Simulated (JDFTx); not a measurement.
**Single-point calculation at one volume of an equation of state of ZnO**

- system: ZnO (4 atoms in the cell)
- method: Kohn-Sham DFT of a periodic cell, PBEsol, PseudoDojo-SR-PBEsol-0.4.1-standard, no spin polarisation (JDFTx 1.7.0 (patched build))

The structure derives from a Materials Project entry. It belongs to a series of runs on one base structure; here: volume scaled by 0.96.

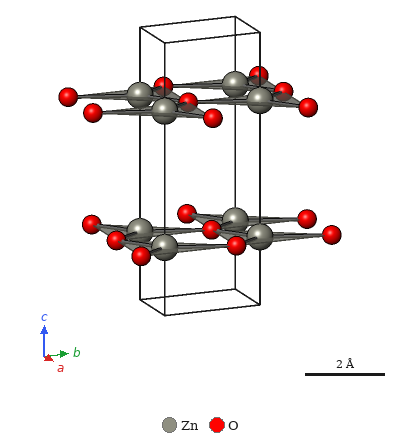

**Figure 1.** The input geometry (polyhedral view of the cell of the calculation, seen slightly off an axis; polyhedra are completed across the faces of the cell). An atom can appear more than once, as a periodic image.

**Key numbers**

| quantity | value |
| --- | --- |
| outcome | converged |
| space group (tolerance 0.01 Å) | P6₃/mmc (194) |
| electrons treated | 52 |
| free energy | −12107.9090 eV |
| gap on the k-point mesh | 0.83 eV |
| pressure | −1.21 GPa |
| largest force (length of the vector) | under 0.001 eV/Å |
| hardware | 1 thread of Arm Neoverse V1, 24 GiB of memory available, shared host |
| wall time | 4.7 min |
| peak memory | 0.37 GiB |

**The input**
```
lattice \
    6.1293828530    -3.0646914264     0.0000000000 \
    0.0000000000     5.3082012602     0.0000000000 \
    0.0000000000     0.0000000000    13.2924700387
coords-type Lattice
ion Zn     0.0000000000     0.0000000000     0.2500000000 1
ion Zn     0.0000000000     0.0000000000     0.7500000000 1
ion O      0.6666666667     0.3333333333     0.7500000000 1
ion O      0.3333333333     0.6666666667     0.2500000000 1

ion-species pseudo/Zn.upf
ion-species pseudo/O.upf
elec-cutoff 42 336
elec-ex-corr gga-PBEsol
kpoint-folding 9 9 4
elec-smearing Fermi 0.0018374661
elec-n-bands 34
electronic-SCF nIterations 100 energyDiffThreshold 1e-09
electronic-minimize nIterations 30 energyDiffThreshold 1e-7
forces-output-coords Cartesian

dump-name run.$VAR
dump End Ecomponents EigStats BandEigs Kpoints Forces Stress ElecDensity Dtot KEdensity
```

Command:
```bash
jdftx -c 1 -i ZnO.in -o ZnO.out
```

**Output**
```
*************** JDFTx 1.7.0 (patched build) ***************

Input parsed successfully to the following command list (including defaults):
[... the input with its defaults ...]

---------- Setting up symmetries ----------

Found 24 point-group symmetries of the bravais lattice
Found 24 space-group symmetries with basis
Applied RMS atom displacement 2.50231e-10 bohrs to make symmetries exact.

---------- Initializing the Grid ----------
R =
[      6.12938     -3.06469            0  ]
[            0       5.3082            0  ]
[            0            0      13.2925  ]
unit cell volume = 432.484
G =
[    1.02509   0.591838         -0  ]
[          0    1.18368          0  ]
[          0         -0   0.472688  ]
Minimum fftbox size, Smin = [  52  52  112  ]
Chosen fftbox size, S = [  54  54  112  ]

---------- Initializing tighter grid for wavefunction operations ----------
R =
[      6.12938     -3.06469            0  ]
[            0       5.3082            0  ]
[            0            0      13.2925  ]
unit cell volume = 432.484
G =
[    1.02509   0.591838         -0  ]
[          0    1.18368          0  ]
[          0         -0   0.472688  ]
Minimum fftbox size, Smin = [  36  36  80  ]
Chosen fftbox size, S = [  36  36  80  ]

---------- Exchange Correlation functional ----------
Initalized PBEsol GGA exchange.
Initalized PBEsol GGA correlation.

---------- Setting up pseudopotentials ----------
Width of ionic core gaussian charges (only for fluid interactions / plotting) set to 0

Reading pseudopotential file 'pseudo/Zn.upf':
  'Zn' pseudopotential, 'PBESOL' functional
  Generated using ONCVPSP code by D. R. Hamann
  20 valence electrons, 4 orbitals, 6 projectors, 1001 radial grid points, with lMax = 2
    3S    l: 0   occupation:  2.0   eigenvalue: -4.737836
    3P    l: 1   occupation:  6.0   eigenvalue: -3.059602
    3D    l: 2   occupation: 10.0   eigenvalue: -0.373698
    4S    l: 0   occupation:  2.0   eigenvalue: -0.220431
  Core radius for overlap checks: 1.79 bohrs.

Reading pseudopotential file 'pseudo/O.upf':
  'O' pseudopotential, 'PBESOL' functional
  Generated using ONCVPSP code by D. R. Hamann
  6 valence electrons, 2 orbitals, 5 projectors, 936 radial grid points, with lMax = 2
    2S    l: 0   occupation:  2.0   eigenvalue: -0.874950
    2P    l: 1   occupation:  4.0   eigenvalue: -0.329796
  Core radius for overlap checks: 1.39 bohrs.

Initialized 2 species with 4 total atoms.

Folded 1 k-points by 9x9x4 to 324 k-points.

---------- Setting up k-points, bands, fillings ----------
Reduced to 36 k-points under symmetry.
Computing the number of bands and number of electrons
Calculating initial fillings.
nElectrons:  52.000000   nBands: 34   nStates: 36

----- Setting up reduced wavefunction bases (one per k-point) -----
average nbasis = 5623.571 , ideal nbasis = 5622.607

---------- Setting up ewald sum ----------
Optimum gaussian width for ewald sums = 2.394547 bohr.
Real space sum over 1183 unit cells with max indices [  6  6  3  ]
Reciprocal space sum over 2541 terms with max indices [  5  5  10  ]

---------- Allocating electronic variables ----------
Initializing wave functions:  linear combination of atomic orbitals
Note: number of bands (34) exceeds available atomic orbitals (28)
Zn pseudo-atom occupations:   s ( 2 2 )  p ( 6 )  d ( 10 )
O pseudo-atom occupations:   s ( 2 )  p ( 4 )
	FillingsUpdate:  mu: +0.493890195  nElectrons: 52.000000
LCAOMinimize: Iter:   0  F: -444.3903166854156552  |grad|_K:  5.572e-03  alpha:  1.000e+00
	FillingsUpdate:  mu: +0.330111937  nElectrons: 52.000000
LCAOMinimize: Iter:   1  F: -444.6978708369733795  |grad|_K:  1.816e-03  alpha:  3.152e-01  linmin: -3.754e-01  cgtest:  8.422e-01
LCAOMinimize: Encountered beta<0, resetting CG.
[... 9 lines of inner loops ...]
LCAOMinimize: Iter:   6  F: -444.7256561953841469  |grad|_K:  2.291e-07  alpha:  7.504e-01  linmin:  1.755e-04  cgtest:  5.701e-02
	FillingsUpdate:  mu: +0.268225674  nElectrons: 52.000000
LCAOMinimize: Iter:   7  F: -444.7256561958781163  |grad|_K:  5.451e-08  alpha:  4.614e-01  linmin:  3.098e-03  cgtest: -1.517e-02
LCAOMinimize: Converged (|Delta F|<1.000000e-06 for 2 iters).

-------- Electronic minimization -----------
Will mix electronic density at each iteration.
	FillingsUpdate:  mu: +0.268225674  nElectrons: 52.000000
	FillingsUpdate:  mu: +0.246409535  nElectrons: 52.000000
SCF: Cycle:  0   F: -444.829522594205571   dF: -1.039e-01   |Residual|: 3.539e-01   |deigs|: 7.442e-02
	FillingsUpdate:  mu: +0.213999143  nElectrons: 52.000000
SCF: Cycle:  1   F: -444.948423436912890   dF: -1.189e-01   |Residual|: 8.476e-02   |deigs|: 3.449e-02
	FillingsUpdate:  mu: +0.222265305  nElectrons: 52.000000
SCF: Cycle:  2   F: -444.957240151397230   dF: -8.817e-03   |Residual|: 2.856e-02   |deigs|: 7.441e-03
	FillingsUpdate:  mu: +0.225947952  nElectrons: 52.000000
SCF: Cycle:  3   F: -444.957375991871686   dF: -1.358e-04   |Residual|: 9.218e-03   |deigs|: 3.158e-03
	FillingsUpdate:  mu: +0.225938915  nElectrons: 52.000000
SCF: Cycle:  4   F: -444.957440960189786   dF: -6.497e-05   |Residual|: 3.044e-03   |deigs|: 1.221e-03
	FillingsUpdate:  mu: +0.226499548  nElectrons: 52.000000
SCF: Cycle:  5   F: -444.957441121492877   dF: -1.613e-07   |Residual|: 2.278e-03   |deigs|: 8.647e-04
	FillingsUpdate:  mu: +0.226732387  nElectrons: 52.000000
SCF: Cycle:  6   F: -444.957446715926608   dF: -5.594e-06   |Residual|: 4.056e-04   |deigs|: 3.357e-04
	FillingsUpdate:  mu: +0.226811214  nElectrons: 52.000000
SCF: Cycle:  7   F: -444.957446835227302   dF: -1.193e-07   |Residual|: 2.697e-04   |deigs|: 6.801e-05
	FillingsUpdate:  mu: +0.226832361  nElectrons: 52.000000
SCF: Cycle:  8   F: -444.957446893661768   dF: -5.843e-08   |Residual|: 1.017e-04   |deigs|: 8.036e-05
	FillingsUpdate:  mu: +0.226829339  nElectrons: 52.000000
SCF: Cycle:  9   F: -444.957446902706522   dF: -9.045e-09   |Residual|: 3.795e-05   |deigs|: 2.955e-05
	FillingsUpdate:  mu: +0.226824260  nElectrons: 52.000000
SCF: Cycle: 10   F: -444.957446905032100   dF: -2.326e-09   |Residual|: 1.684e-05   |deigs|: 8.597e-06
	FillingsUpdate:  mu: +0.226824963  nElectrons: 52.000000
SCF: Cycle: 11   F: -444.957446905396921   dF: -3.648e-10   |Residual|: 3.072e-06   |deigs|: 6.641e-06
	FillingsUpdate:  mu: +0.226825171  nElectrons: 52.000000
SCF: Cycle: 12   F: -444.957446905488666   dF: -9.175e-11   |Residual|: 2.256e-06   |deigs|: 5.200e-06
SCF: Converged (|Delta E|<1.000000e-09 for 2 iters).

Setting wave functions to eigenvectors of Hamiltonian

# Stress tensor in Cartesian coordinates [Eh/a0^3]:
[  4.79388e-05            0            0  ]
[            0  4.79388e-05            0  ]
[            0            0  2.71698e-05  ]

# Ionic positions in lattice coordinates:
ion Zn   0.000000000000000   0.000000000000000   0.250000000000000 1
ion Zn   0.000000000000000   0.000000000000000   0.750000000000000 1
ion O   0.666666666666667   0.333333333333333   0.750000000000000 1
ion O   0.333333333333333   0.666666666666667   0.250000000000000 1

# Forces in Cartesian coordinates:
force Zn   0.000000000000000   0.000000000000000   0.000000000000000 1
force Zn   0.000000000000000  -0.000000000000000   0.000000000000000 1
force O  -0.000000000000000  -0.000000000000000   0.000000000000000 1
force O  -0.000000000000000  -0.000000000000000   0.000000000000000 1

# Energy components:
   Eewald =     -215.2952665476615834
       EH =      193.4596227897200436
     Eloc =     -481.8651926353034582
      Enl =     -101.4164157756646603
      Exc =      -52.7438007589485665
 Exc_core =        5.8595391287059195
       KE =      207.0440670938433811
-------------------------------------
     Etot =     -444.9574467053089393
       TS =        0.0000002001797259
-------------------------------------
        F =     -444.9574469054886663

IonicMinimize: Iter:   0  F: -444.957446905488666  |grad|_K:        nan
IonicMinimize: None of the convergence criteria satisfied after 0 iterations.

#--- Lowdin population analysis ---
# oxidation-state Zn +1.421 +1.421
# oxidation-state O -1.227 -1.227

Dumping 'run.eigStats' ...
	eMin: -4.330045 at state 0 ( [ +0.000000 +0.000000 +0.000000 ] spin 0 )
	HOMO: +0.208996 at state 0 ( [ +0.000000 +0.000000 +0.000000 ] spin 0 )
	mu  : +0.226825
	LUMO: +0.239649 at state 0 ( [ +0.000000 +0.000000 +0.000000 ] spin 0 )
	eMax: +0.732720 at state 8 ( [ +0.000000 +0.222222 +0.500000 ] spin 0 )
	HOMO-LUMO gap: +0.030653
	Optical gap  : +0.030653 at state 0 ( [ +0.000000 +0.000000 +0.000000 ] spin 0 )
Done!
```
